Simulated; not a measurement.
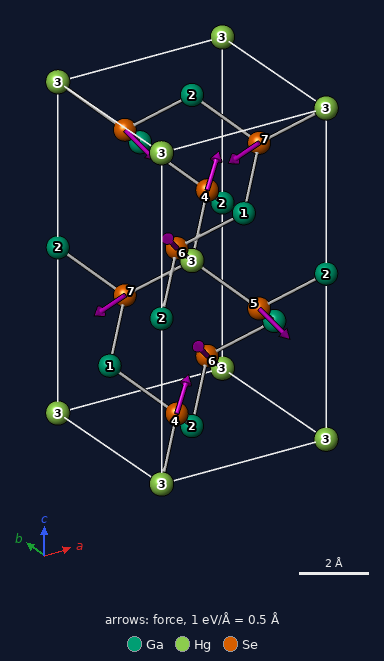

Starting geometry of solid Ga₂HgSe₄ (set up in I-4) (coarse preliminary run) with the computed forces as purple arrows. The picture is a ball-and-stick view of the conventional cell (2 times the calculation's cell), seen from a free direction. Lengths and directions refer to the drawn axes.

Level of theory: DFT PBE, scalar-relativistic, plane waves, PAW.

Input file:
```yaml
crystal:
  lattice:
    - [-2.8575, 2.8575, 5.39]
    - [2.8575, -2.8575, 5.39]
    - [2.8575, 2.8575, -5.39]
  atoms:
    - { symbol: Ga, position: [0.75, 0.25, 0.5] }
    - { symbol: Ga, position: [0.5, 0.5, 0.0] }
    - { symbol: Hg, position: [0.0, 0.0, 0.0] }
    - { symbol: Se, position: [0.375, 0.375, 0.5] }
    - { symbol: Se, position: [0.625, 0.125, 0.0] }
    - { symbol: Se, position: [0.875, 0.875, 0.5] }
    - { symbol: Se, position: [0.125, 0.625, 0.0] }
basis:
  ecutwfc: 420
kpoints:
  mp_grid: { grid: [6, 6, 6] }
hamiltonian:
  xc: pbe
scf:
  occupations: { method: gaussian, width: 0.1 }
output:
  forces: true
  stress: true
  eigenvalues: true
relax:
  adjacent_minimum: "off"
  f_tol: 0.05
  max_steps: 80
  cell: { stress_tol: 0.5 }
```

Launched with:
```bash
dft run input.yaml --threads 4 --pin off --max-ram 9216MiB --backend cpu --events-out ev --progress --plain --runs-dir out
```

> Is this structure relaxed? If not, where do the atoms go?

It isn't relaxed: the largest force vector, on Se atoms, is 2.62 eV/Å. The atoms end up moving mostly along the starting forces (cosine between the two patterns 0.99). The largest moves relative to the cell, 0.21 Å, are those of Se4, Se5, Se6 and Se7. Se4 goes along [2 1 1]. Hg and Ga stay in place. Cell: a = b 5.715 → 5.851 Å (+2.4 %), c 10.780 → 11.048 Å (+2.5 %). Volume +7.4 %. Among the contacts that change: Hg3–Se4 2.429 → 2.692 Å, Ga1–Se4 2.429 → 2.460 Å. Among the angles between lasting bonds that change: Se4–Ga2–Se6 112.6° → 103.1°, Se4–Ga1–Se6 112.6° → 119.8°, Ga2–Se4–Hg3 112.6° → 106.9°. The space group stays I-4 (No. 82). After 2 accepted moves (3 points after the start) the energy has fallen by 182 meV per atom. The largest force component goes from 1.7 to 0.043 eV/Å. The pressure goes from 8.54 to 0.15 GPa. The SCF was repeated once at an unchanged geometry on a basis and grid sized afresh for the cell, which shifted the energy by 0.3 meV per atom at most.
